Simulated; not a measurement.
# MoS₂: single-point calculation (part 2 of 2)

The same run, continued: MoS₂ (slab, 27 atoms in the cell); DFT PBE+D3(BJ), scalar-relativistic, plane waves, PAW, no spin polarisation; cutoff 420 eV, 2×2×1 k-mesh, Gaussian smearing of 0.05 eV. The structure derives from an entry of the Crystallography Open Database. It belongs to a series of runs on one base structure; here: the slab at its places in the relaxed adsorbed structure.

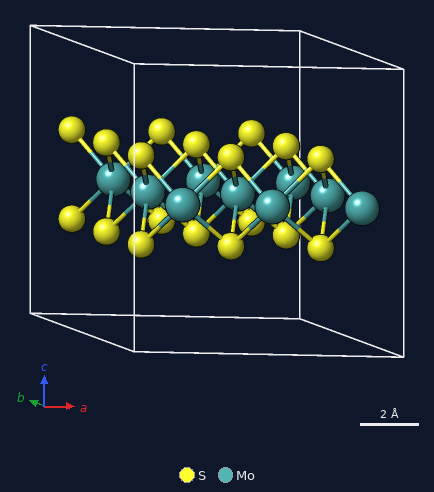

**Figure 1.** The structure as given in the input (ball-and-stick view of the cell of the calculation, with the vacuum cut short, seen slightly off an axis).

**Output, continued**
```
  k-point 0: bands = ["-62.7489", "-62.7174", "-62.7173", "-62.7172", "-62.7171", "-62.7170", "-62.7168", "-62.7012", "-62.7011", "-36.9722", "-36.9719", "-36.9717", "-36.9716", "-36.9715", "-36.9714", "-36.9705", "-36.9703", "-36.9245", "-36.9244", "-36.9085", "-36.8467", "-36.8466", "-36.8465", "-36.8461", "-36.8459", "-36.8458", "-36.8150", "-36.8149", "-36.7349", "-36.7348", "-36.7347", "-36.7342", "-36.7342", "-36.7341", "-36.6636", "-36.6636", "-16.0886", "-14.7795", "-14.7251", "-14.7249", "-14.7245", "-14.7224", "-14.7217", "-14.7214", "-14.2201", "-14.2194", "-14.2185", "-14.2176", "-14.2168", "-14.2164", "-13.8465", "-13.8463", "-13.8174", "-13.8166", "-7.5988", "-7.4024", "-7.4023", "-7.2087", "-7.2083", "-7.2077", "-7.2066", "-7.2056", "-7.2055", "-6.5686", "-6.5668", "-6.1649", "-6.1631", "-6.1624", "-6.1617", "-6.1607", "-6.1588", "-6.0344", "-6.0341", "-5.8277", "-5.8276", "-5.8274", "-5.8257", "-5.8251", "-5.8248", "-5.4666", "-5.4664", "-4.8365", "-4.8348", "-4.7484", "-4.7461", "-4.7455", "-4.7441", "-4.7438", "-4.7418", "-4.4869", "-4.4869", "-4.1178", "-4.1167", "-3.7722", "-3.5873", "-3.5870", "-3.5863", "-3.5845", "-3.5844", "-3.5828", "-3.3621", "-3.3620", "-3.2079", "-3.2075", "-3.2066", "-3.2049", "-3.2034", "-3.2031", "-2.9188", "-2.9179", "-2.9175", "-2.9169", "-2.9164", "-2.9153", "-2.0013", "-1.9143", "-1.9141", "-0.1351", "-0.1348", "0.3676", "0.3686", "0.3702", "0.3717", "0.3734", "0.3737", "0.4347", "0.4359", "0.4369", "0.4382", "0.4397", "0.4401", "0.9264", "0.9265", "1.1184", "1.1185", "1.1625", "1.1625", "1.5328", "1.5357", "1.5361", "1.5364", "1.5387", "1.5399", "1.7032"]
  k-point 1: bands = ["-62.7385", "-62.7382", "-62.7225", "-62.7224", "-62.7067", "-62.7067", "-62.7065", "-62.7064", "-62.7062", "-37.0712", "-37.0207", "-37.0204", "-37.0202", "-37.0201", "-36.9022", "-36.9020", "-36.8880", "-36.8876", "-36.8568", "-36.8566", "-36.8258", "-36.8257", "-36.8255", "-36.8251", "-36.8248", "-36.8112", "-36.8112", "-36.8108", "-36.8106", "-36.7683", "-36.7676", "-36.7579", "-36.7426", "-36.7425", "-36.6875", "-36.6872", "-15.6794", "-15.6789", "-14.9882", "-14.9875", "-14.6093", "-14.6084", "-14.3202", "-14.3197", "-14.1532", "-14.1520", "-14.1515", "-14.1499", "-14.1287", "-13.9886", "-13.9721", "-13.9711", "-13.9703", "-13.9697", "-7.7665", "-7.2920", "-7.2906", "-7.2900", "-7.2890", "-7.1732", "-7.1723", "-6.8861", "-6.8855", "-6.8735", "-6.8724", "-6.8722", "-6.8710", "-6.7881", "-6.0228", "-5.7643", "-5.7638", "-5.7631", "-5.7618", "-5.7311", "-5.7306", "-5.6206", "-5.6200", "-5.2632", "-5.2609", "-5.1621", "-5.1601", "-5.1588", "-5.1577", "-5.1354", "-5.1346", "-5.0702", "-4.8736", "-4.8704", "-4.2731", "-4.2730", "-4.2712", "-4.2703", "-4.0677", "-4.0646", "-3.9293", "-3.9267", "-3.8496", "-3.8492", "-3.8469", "-3.6639", "-3.6624", "-3.6603", "-3.6592", "-3.0083", "-3.0047", "-2.9643", "-2.9634", "-2.8169", "-2.7130", "-2.7129", "-2.5584", "-2.3964", "-2.3952", "-2.3930", "-2.3918", "-2.2579", "-2.2558", "0.0104", "0.0112", "0.3588", "0.3603", "0.3619", "0.3630", "0.3917", "0.3934", "0.4378", "0.6214", "0.6222", "0.7264", "0.7291", "0.7662", "0.7691", "0.8121", "0.8124", "0.9356", "0.9813", "0.9816", "0.9823", "0.9830", "1.4533", "1.4542", "1.4563", "1.4570", "1.5239"]
  k-point 2: bands = ["-62.7384", "-62.7383", "-62.7225", "-62.7224", "-62.7068", "-62.7066", "-62.7065", "-62.7064", "-62.7062", "-37.0712", "-37.0207", "-37.0205", "-37.0202", "-37.0201", "-36.9022", "-36.9020", "-36.8880", "-36.8876", "-36.8567", "-36.8566", "-36.8258", "-36.8257", "-36.8255", "-36.8251", "-36.8249", "-36.8113", "-36.8112", "-36.8107", "-36.8106", "-36.7682", "-36.7677", "-36.7579", "-36.7426", "-36.7425", "-36.6874", "-36.6873", "-15.6794", "-15.6789", "-14.9883", "-14.9874", "-14.6094", "-14.6083", "-14.3202", "-14.3197", "-14.1533", "-14.1522", "-14.1512", "-14.1499", "-14.1287", "-13.9886", "-13.9720", "-13.9712", "-13.9702", "-13.9698", "-7.7665", "-7.2921", "-7.2903", "-7.2901", "-7.2890", "-7.1730", "-7.1725", "-6.8860", "-6.8856", "-6.8734", "-6.8724", "-6.8722", "-6.8712", "-6.7881", "-6.0228", "-5.7643", "-5.7639", "-5.7630", "-5.7618", "-5.7310", "-5.7307", "-5.6207", "-5.6199", "-5.2632", "-5.2609", "-5.1619", "-5.1603", "-5.1590", "-5.1577", "-5.1355", "-5.1345", "-5.0702", "-4.8733", "-4.8708", "-4.2733", "-4.2728", "-4.2709", "-4.2705", "-4.0675", "-4.0648", "-3.9294", "-3.9265", "-3.8497", "-3.8492", "-3.8470", "-3.6637", "-3.6623", "-3.6607", "-3.6590", "-3.0083", "-3.0047", "-2.9642", "-2.9636", "-2.8169", "-2.7132", "-2.7127", "-2.5584", "-2.3964", "-2.3955", "-2.3929", "-2.3915", "-2.2580", "-2.2558", "0.0104", "0.0112", "0.3590", "0.3600", "0.3620", "0.3631", "0.3917", "0.3933", "0.4378", "0.6213", "0.6223", "0.7265", "0.7291", "0.7665", "0.7688", "0.8121", "0.8125", "0.9356", "0.9811", "0.9817", "0.9824", "0.9830", "1.4531", "1.4544", "1.4559", "1.4573", "1.5238"]
  k-point 3: bands = ["-62.7384", "-62.7383", "-62.7225", "-62.7224", "-62.7068", "-62.7067", "-62.7065", "-62.7064", "-62.7062", "-37.0712", "-37.0206", "-37.0204", "-37.0203", "-37.0202", "-36.9022", "-36.9020", "-36.8881", "-36.8876", "-36.8567", "-36.8567", "-36.8258", "-36.8257", "-36.8255", "-36.8250", "-36.8249", "-36.8113", "-36.8111", "-36.8108", "-36.8106", "-36.7684", "-36.7675", "-36.7579", "-36.7426", "-36.7425", "-36.6875", "-36.6872", "-15.6804", "-15.6779", "-14.9880", "-14.9877", "-14.6104", "-14.6073", "-14.3201", "-14.3198", "-14.1535", "-14.1522", "-14.1511", "-14.1499", "-14.1287", "-13.9885", "-13.9716", "-13.9707", "-13.9706", "-13.9702", "-7.7665", "-7.2914", "-7.2905", "-7.2900", "-7.2897", "-7.1737", "-7.1718", "-6.8859", "-6.8857", "-6.8733", "-6.8727", "-6.8717", "-6.8714", "-6.7881", "-6.0228", "-5.7648", "-5.7646", "-5.7618", "-5.7617", "-5.7310", "-5.7307", "-5.6206", "-5.6200", "-5.2646", "-5.2596", "-5.1618", "-5.1605", "-5.1585", "-5.1582", "-5.1353", "-5.1345", "-5.0703", "-4.8735", "-4.8705", "-4.2732", "-4.2727", "-4.2712", "-4.2704", "-4.0667", "-4.0655", "-3.9284", "-3.9276", "-3.8498", "-3.8491", "-3.8469", "-3.6632", "-3.6621", "-3.6613", "-3.6593", "-3.0092", "-3.0038", "-2.9640", "-2.9637", "-2.8169", "-2.7135", "-2.7124", "-2.5584", "-2.3961", "-2.3951", "-2.3932", "-2.3919", "-2.2588", "-2.2550", "0.0105", "0.0111", "0.3594", "0.3602", "0.3621", "0.3623", "0.3904", "0.3947", "0.4378", "0.6215", "0.6221", "0.7267", "0.7288", "0.7662", "0.7691", "0.8121", "0.8124", "0.9356", "0.9807", "0.9818", "0.9826", "0.9831", "1.4531", "1.4544", "1.4557", "1.4577", "1.5247"]
```

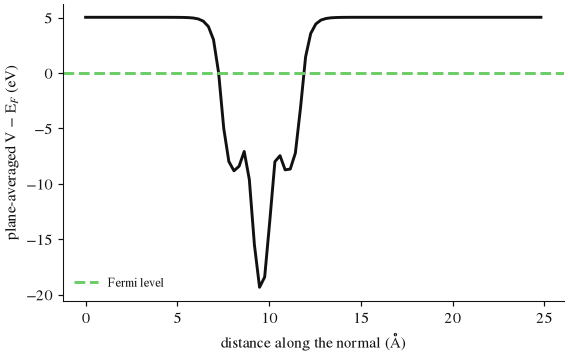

**Figure 2.** Plane average of the electrostatic potential energy of an electron across the cell, from the Fermi level. The vacuum level lies 5.03 eV above the Fermi level.

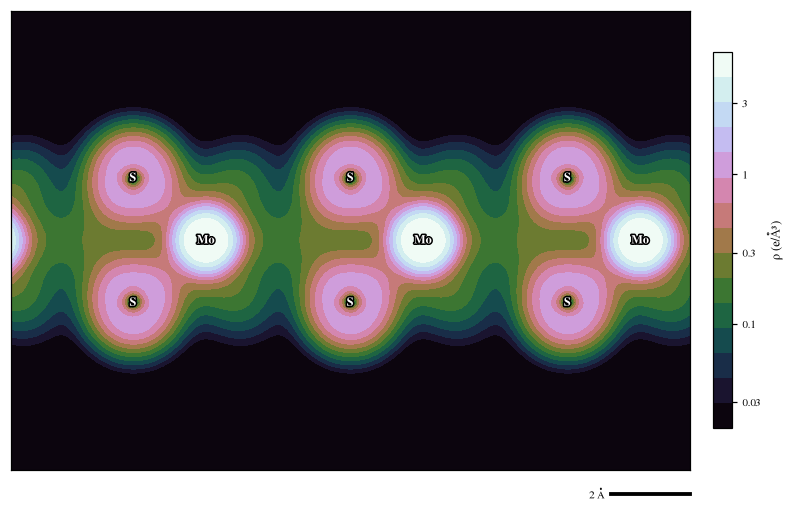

**Figure 3.** Valence charge density (pseudo) on the (110) plane of the calculation cell, a cut from vacuum to vacuum. Mo–S (2.40 Å): the density is about 0.61 e/Å³ at the midpoint. The density dies away to nearly zero in the vacuum. The plotted fields are those of the smooth pseudo-waves, so they aren't physical inside the PAW spheres.

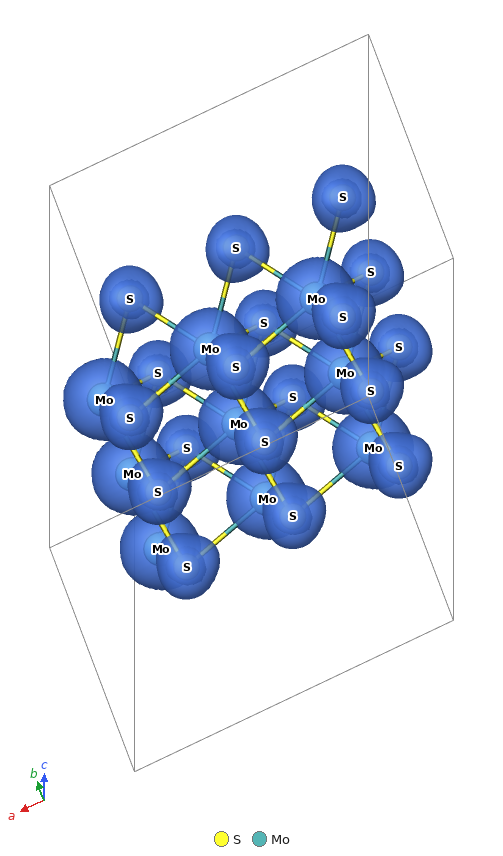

**Figure 4.** Isosurface of the valence charge density (pseudo) at 1 e/Å³ (blue), seen at an oblique angle. Sticks mark near contacts. At this value the density breaks into separate islands; it holds about 45 % of the electrons treated as valence (semicore included). It is pinched off along the Mo–S (2.40 Å) contacts. On the grid the lowest density along these lines, outside the cores, is 0.61 e/Å³ (Mo–S, 2.40 Å).

**Key numbers**

- outcome: converged
- electrons treated: 234
- free energy: −60873.8707 eV
- vacuum level above the Fermi level, top face: 5.03 eV
- vacuum level above the Fermi level, bottom face: 5.03 eV
- Fermi energy: −1.025 eV
- gap on the k-point mesh: 1.78 eV
- vacuum level above the Fermi level (upper face): 5.03 eV
- largest force (length of the vector): 0.062 eV/Å
- hardware: 8 threads of AMD EPYC (Zen 3), 32 GiB of memory available, shared host
- wall time: 10 s (CPU time 78 s)
- peak memory: 5.3 GiB
